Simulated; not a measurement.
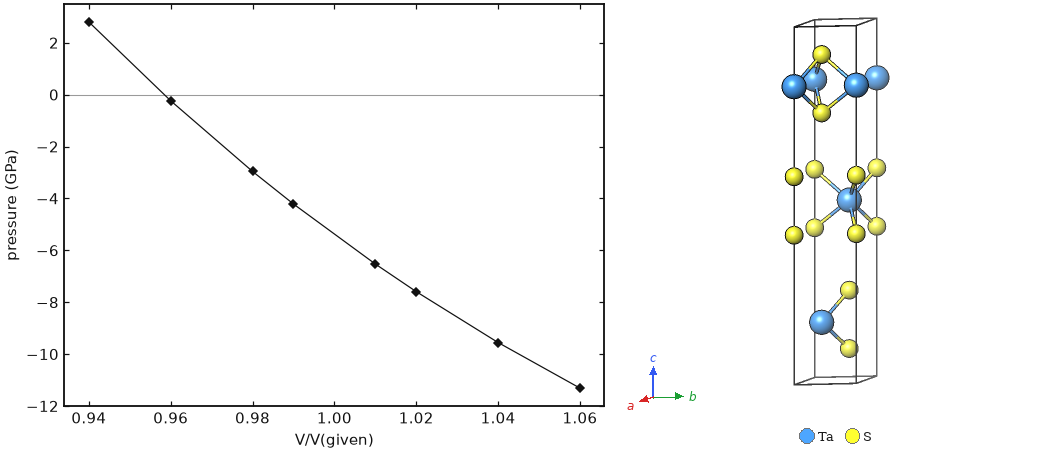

The figure shows the pressure against V/V(given) for TaS₂, space group R3m (No. 160). The conventional cell is drawn beside the plot.

Starting cell:
```cif
data_structure
_symmetry_space_group_name_H-M 'P 1'
_symmetry_Int_Tables_number 1
_cell_length_a 6.6153
_cell_length_b 6.6153
_cell_length_c 6.6153
_cell_angle_alpha 29.224
_cell_angle_beta 29.224
_cell_angle_gamma 29.223
_cell_volume 61.05
loop_
_atom_site_label
_atom_site_type_symbol
_atom_site_fract_x
_atom_site_fract_y
_atom_site_fract_z
_atom_site_occupancy
Ta1 Ta 0.16675 0.16675 0.16675 1
S1 S 0.58181 0.58181 0.58181 1
S2 S 0.41845 0.41845 0.41845 1
```

How it was computed, with an electronic-structure code: periodic Kohn-Sham DFT of a crystal at fixed atoms, scaled to the stated factor times the given cell; pressure positive in compression. Level: LDA.

method frozen-core PAW; relativity scalar; k mesh 13×13×13; occupations Fermi–Dirac; smearing width 0.03 eV; wave cutoff 420 eV; PAW set soft_2.

V(given) is 20.35 Å³/atom.

From this curve and the settings, what does the calculation give for the largest field gradient Vzz at the same points?

The largest field gradient Vzz rises from −18.584 1e21 V/m² at V/V(given) 0.94 to −15.747 1e21 V/m² at 1.06.

```
V/V(given)  largest field gradient Vzz (1e21 V/m²)
      0.94                                 -18.584
      0.96                                 -18.051
      0.98                                 -17.539
      0.99                                 -17.295
      1.01                                 -16.824
      1.02                                 -16.597
      1.04                                 -16.160
      1.06                                 -15.747
```

Limits of the calculation: PAW files made with PBE; field gradient without spin-orbit coupling on heavy atoms; no gap: field gradients move with the k mesh; no spin-orbit coupling on heavy atoms; shape and atomic fractions are frozen while scaling, which makes layered, chain and framework solids too stiff.

Run times: 8 timed runs behind this (inputs of 3 atoms) took 21 to 41 s of wall time each (median 24 s), on one thread of Arm Neoverse V1. Launch command: `dft run input.yaml --threads 1 --pin off --max-ram 6144MiB --backend cpu --events-out ev --progress --plain --runs-dir out`. The hosts were shared, and the program was a development build.
